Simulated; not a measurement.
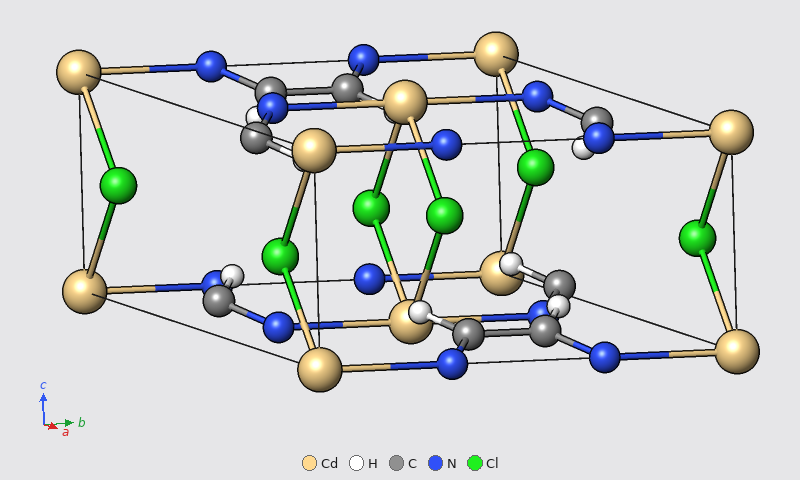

Drawn in the ball-and-stick manner and seen slightly off an axis. The wireframe shows the conventional unit cell.

The composition is CdH4C4N2Cl2.

What is the coordination of H?

One C.

Describe the bonded network.

The bonds build CdH4C4N2Cl2 layers parallel to (100).

The structure comes from a measured structure from the Crystallography Open Database. The geometry comes from a coarse first relaxation with DFT PBE+D3(BJ), scalar-relativistic, plane waves, PAW.

The PBE+D3(BJ) cell relaxation behind this (13 atoms in its input) needed 69 s on 2 threads of Arm Neoverse V1, with a peak memory of 0.56 GiB. The host was shared, and the program was a development build.
